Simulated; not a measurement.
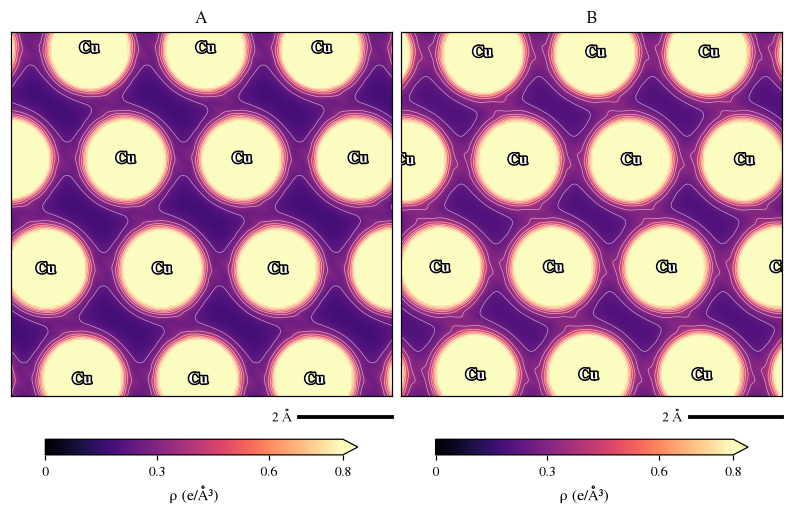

Cu. The valence charge density (pseudo) of two cells that differ in size, on the (100) plane of each (indices in the axes of the calculation cell), at one length scale and on one colour scale: A has 12.1 Å³ an atom and B 11.2.

Method: Kohn-Sham DFT of a periodic cell, PBE0, built-in PAW.

The density is the valence pseudo-density of a PAW calculation; it isn't the true density close to the nuclei.

**What does the compression do to the bonding and the properties?**

From the larger cell to the smaller, the shortest Cu–Cu contact goes from 2.51 to 2.44 Å, and the density at its midpoint from 0.26 to 0.3 e/Å³; the pressure goes from −1.2 to 11 GPa.

Time and hardware: two timed runs behind this (PBE0 single point) took 20 s of wall time each, on 2 threads of Intel Xeon at 2.5 GHz (Skylake/Cascade Lake). The hosts were shared, so the times are rough. The program was a development build.
